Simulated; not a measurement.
**What a change does: single-point calculation on C**

System: C (2 atoms in the cell).
Method of run 1: DFT PBE, scalar-relativistic, plane waves, PAW, no spin polarisation.

The structure derives from an entry of the Crystallography Open Database. Text and figures count atoms from 1; the logs count them from 0 in places.

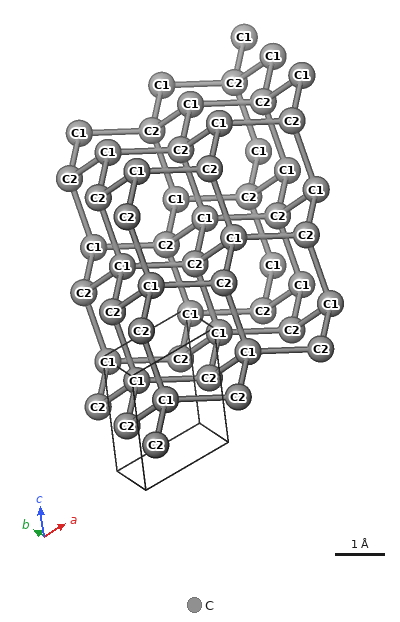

Figure 1. The structure as given in the input (ball-and-stick view of the reduced cell, repeated 3 × 3 × 3, seen slightly off an axis; atoms are numbered from 1 in the order of the input).

**The input, run 1**
```yaml
crystal:
  lattice:
    - [0.0, 1.7902018757, 1.7902018757]
    - [1.7857375319, 0.0044643438, 1.7857375319]
    - [1.7857375319, 1.7857375319, 0.0044643438]
  atoms:
    - { symbol: C, position: [0.5, 0.5, 0.5] }
    - { symbol: C, position: [0.75, 0.75, 0.75] }
basis:
  ecutwfc: 420
kpoints:
  mp_grid: { grid: [12, 12, 12] }
hamiltonian:
  xc: pbe
scf:
  occupations: { method: gaussian, width: 0.05 }
output:
  forces: true
  stress: true
  eigenvalues: true
```

Command:
```bash
dft run input.yaml --threads 1 --pin off --max-ram 2560MiB --backend cpu --events-out ev --progress --plain --runs-dir out
```

Hardware: 1 thread of Arm Neoverse V2, 112 GiB of memory available, shared host.

**Output, shortened to warnings, some set-up lines, iterations and results (run 1)**
```
Basis set: ecut = 420 eV, 229 PW (Γ), exchange–correlation on 36×36×36 points (8 copies of the dense FFT grid, shifted against one another)
Symmetry: 8 space group operations
k-points: 280 of 1728
Initial density: superposition of atomic densities (neutral atoms: chi_scale 0, normalization atom), corrected by the library's trained network
[...]
SCF iter   1: F=—  HF=-501.615126 eV  |F-HF|=—  |Δ(HF+E_count)|=         —  Δρ=1.79e-3  dr2=1.07e-4  ethr=1.77e-3  ⟨swp⟩=4.7  Hψ=14494  notcnv=0
SCF iter   2: F=—  HF=-501.615224 eV  |F-HF|=—  |Δ(HF+E_count)|=   9.81e-5  Δρ=9.17e-4  dr2=2.85e-5  ethr=1.34e-6  ⟨swp⟩=2.1  Hψ=5449  notcnv=0
SCF iter   3: F=—  HF=-501.615274 eV  |F-HF|=—  |Δ(HF+E_count)|=   4.99e-5  Δρ=1.35e-4  dr2=1.32e-6  ethr=3.56e-7  ⟨swp⟩=2.1  Hψ=3325  notcnv=0
SCF iter   4: F=—  HF=-501.615274 eV  |F-HF|=—  |Δ(HF+E_count)|=   4.61e-7  Δρ=5.74e-5  dr2=1.99e-7  ethr=1.65e-8  ⟨swp⟩=1.9  Hψ=2951  notcnv=0
SCF iter   5: F=-501.615274 eV  HF=-501.615274 eV  |F-HF|=2.88e-10  |Δ(HF+E_count)|=   4.12e-9  Δρ=1.72e-6  dr2=1.05e-10  ethr=2.49e-9  ⟨swp⟩=2.4  Hψ=3394  notcnv=0
SCF iter   6: F=-501.615274 eV  HF=-501.615274 eV  |F-HF|=5.74e-12  |Δ(HF+E_count)|=  3.13e-10  Δρ=2.04e-7  dr2=1.76e-12  ethr=1.32e-12  ⟨swp⟩=1.0  Hψ=6619  notcnv=0
SCF 1 converged in 6 iterations: F = -501.615274 eV  dr2 = 1.76e-12
SCF converged after 6 iterations
Free energy (F): -501.615274 eV
Harris-Foulkes:  -501.615274 eV  (|F-HF|=5.74e-12)
Internal energy: -501.615274 eV  (E = F + TS)
E sigma→0 (E₀):  -501.615274 eV
Fermi energy:    15.319836 eV
--- Per-component energies (eV) ---
  E_band       = 34.329170
  E_kinetic    = 184.262825
  E_local      = -122.693406  (includes V_loc(G=0)·N_el)
  E_nonlocal   = 53.269272
  E_hartree    = 26.825238
  E_xc         = -97.360327
  E_vxc        = -120.863698  (∫ρ·V_xc dr)
  E_paw        = -198.419763  (= ΣΔE_a)
  E_vpaw       = -13.296322  (= ΣTr[D̂ρ^β])
  E_aug_tail   = 0.000018  (compensation charges beyond the density's cutoff)
  E_ewald      = -347.499131
  E_smearing   = -0.000000  (= −TS)
  E_closure    = 0.000000  (closes the sum)
  Σ components = -501.615274   (vs F -501.615274, Δ=0.00e0)
--- Forces (eV/Å), atoms counted from 1 ---
  atom   1  C      0.01355077     0.00000000     0.00000000
  atom   2  C     -0.01355077     0.00000000    -0.00000000
  max |Σ_I F_I| component: 0.00e0 eV/Å
--- Stress (GPa, compression-positive) ---
        0.046819      -0.000000      -0.000000
       -0.000000       0.061771      -2.803212
       -0.000000      -2.803212       0.061771
  P = ⅓ Tr σ = 0.0568 GPa (0.568 kbar)
```

Run 2 used a changed input.

**The two runs side by side**

```tsv
quantity	run 1	run 2
outcome	converged	converged
free energy per atom (eV)	−250.8076	−250.8110
gap on the mesh (eV)	4.15	4.15
pressure (GPa)	0.06	0.07
largest force (eV/Å)	0.014	0.014
SCF iterations	6	6
irreducible k-points	280	280
plane waves at Γ	229	331
wall time (shared host)	1.6 s	2 s
```

Which change of the input explains these differences?

The change (lines with − go, lines with + come):
```diff
-  ecutwfc: 420
+  ecutwfc: "550 eV"
```

The free energy of run 2 is 3.4 meV per atom lower, which measures how much it depends on this numerical setting. More plane waves can only lower the energy of a fixed Hamiltonian, so the higher cutoff gives the lower value. The number of SCF iterations is the same. The plane waves at Γ go from 229 to 331.

**Output, shortened to warnings, some set-up lines, iterations and results (run 2)**
```
Basis set: ecut = 550 eV, 331 PW (Γ), exchange–correlation on 40×40×40 points (8 copies of the dense FFT grid, shifted against one another)
Symmetry: 8 space group operations
k-points: 280 of 1728
Initial density: superposition of atomic densities (neutral atoms: chi_scale 0, normalization atom), corrected by the library's trained network
[...]
SCF iter   1: F=—  HF=-501.621825 eV  |F-HF|=—  |Δ(HF+E_count)|=         —  Δρ=1.89e-3  dr2=1.27e-4  ethr=1.77e-3  ⟨swp⟩=4.8  Hψ=14568  notcnv=0
SCF iter   2: F=—  HF=-501.621974 eV  |F-HF|=—  |Δ(HF+E_count)|=   1.49e-4  Δρ=9.25e-4  dr2=3.03e-5  ethr=1.59e-6  ⟨swp⟩=2.1  Hψ=5499  notcnv=0
SCF iter   3: F=—  HF=-501.622023 eV  |F-HF|=—  |Δ(HF+E_count)|=   4.96e-5  Δρ=1.35e-4  dr2=1.20e-6  ethr=3.79e-7  ⟨swp⟩=2.0  Hψ=3360  notcnv=0
SCF iter   4: F=—  HF=-501.622023 eV  |F-HF|=—  |Δ(HF+E_count)|=   4.05e-7  Δρ=5.70e-5  dr2=1.57e-7  ethr=1.51e-8  ⟨swp⟩=2.0  Hψ=3292  notcnv=0
SCF iter   5: F=-501.622023 eV  HF=-501.622023 eV  |F-HF|=4.09e-10  |Δ(HF+E_count)|=   9.80e-8  Δρ=1.61e-6  dr2=7.32e-11  ethr=1.96e-9  ⟨swp⟩=2.3  Hψ=3295  notcnv=0
SCF iter   6: F=-501.622023 eV  HF=-501.622023 eV  |F-HF|=1.88e-12  |Δ(HF+E_count)|=  4.45e-10  Δρ=5.76e-7  dr2=1.50e-11  ethr=1.00e-12  ⟨swp⟩=1.0  Hψ=6725  notcnv=0
SCF 1 converged in 6 iterations: F = -501.622023 eV  dr2 = 1.50e-11
SCF converged after 6 iterations
Free energy (F): -501.622023 eV
Harris-Foulkes:  -501.622023 eV  (|F-HF|=1.88e-12)
Internal energy: -501.622023 eV  (E = F + TS)
E sigma→0 (E₀):  -501.622023 eV
Fermi energy:    15.317914 eV
--- Per-component energies (eV) ---
  E_band       = 34.331239
  E_kinetic    = 184.181486
  E_local      = -122.735746  (includes V_loc(G=0)·N_el)
  E_nonlocal   = 53.391603
  E_hartree    = 26.830219
  E_xc         = -97.336275
  E_vxc        = -120.831576  (∫ρ·V_xc dr)
  E_paw        = -198.454184  (= ΣΔE_a)
  E_vpaw       = -13.334941  (= ΣTr[D̂ρ^β])
  E_aug_tail   = 0.000005  (compensation charges beyond the density's cutoff)
  E_ewald      = -347.499131
  E_smearing   = -0.000000  (= −TS)
  E_closure    = 0.000000  (closes the sum)
  Σ components = -501.622023   (vs F -501.622023, Δ=0.00e0)
--- Forces (eV/Å), atoms counted from 1 ---
  atom   1  C      0.01365454     0.00000000     0.00000000
  atom   2  C     -0.01365454     0.00000000    -0.00000000
  max |Σ_I F_I| component: 5.55e-17 eV/Å
--- Stress (GPa, compression-positive) ---
        0.063432      -0.000000      -0.000000
       -0.000000       0.078132      -2.805973
       -0.000000      -2.805973       0.078132
  P = ⅓ Tr σ = 0.0732 GPa (0.732 kbar)
```
